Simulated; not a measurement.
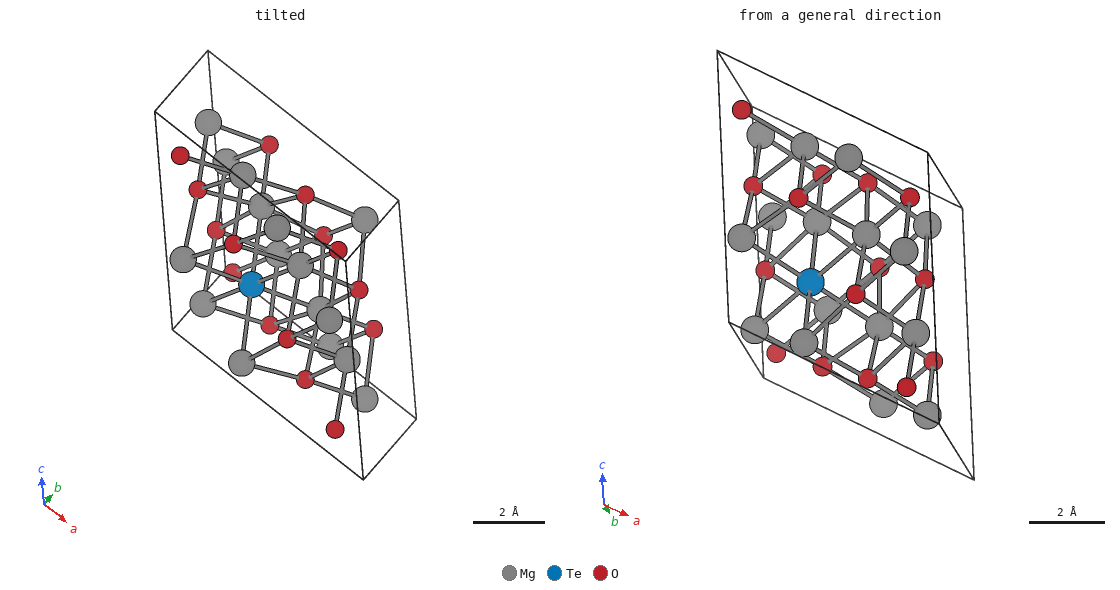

The image is a ball-and-stick drawing of a crystal, viewed slightly off an axis and from a general direction. The edges of the supercell are marked. The host is MgO, in a cell of 32 sites, and the cell is neutral.

### What imperfection does the supercell contain?

Tellurium on an oxygen site (a substitutional impurity). It is bonded to six Mg in an octahedral arrangement at about 2.4 Å.

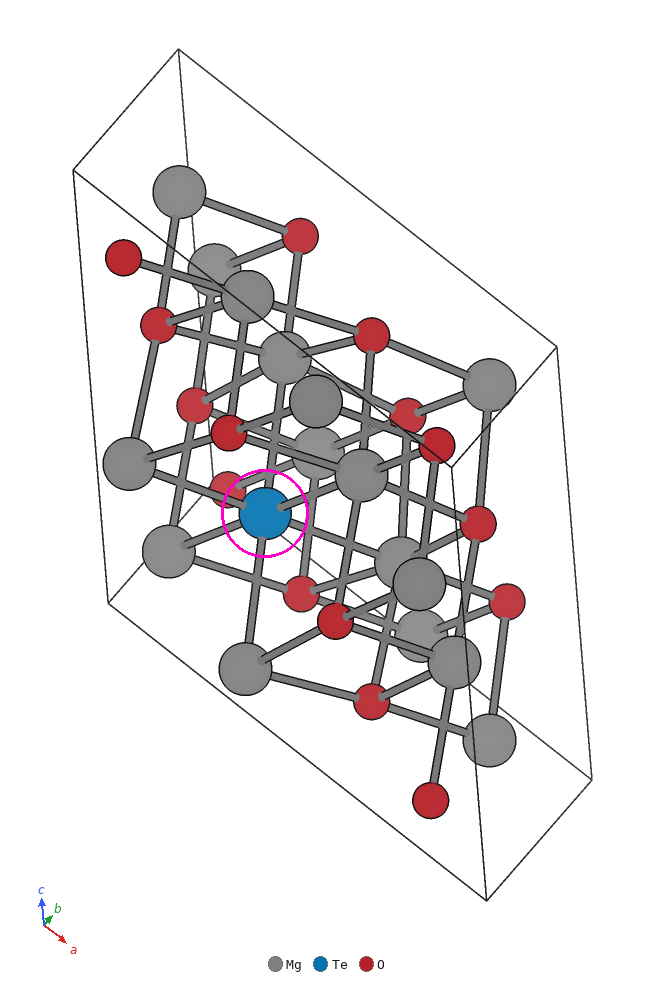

The same cell with a ring at the defect's site.

The atoms were relaxed in the host's cell with DFT PBE, scalar-relativistic, plane waves, PAW.

Timing: the PBE relaxation behind this (32 atoms in its input) took 7.3 s of wall time on 8 threads of Arm Neoverse V2, with a peak memory of 0.82 GiB. The machine was shared, and the program was a development build.
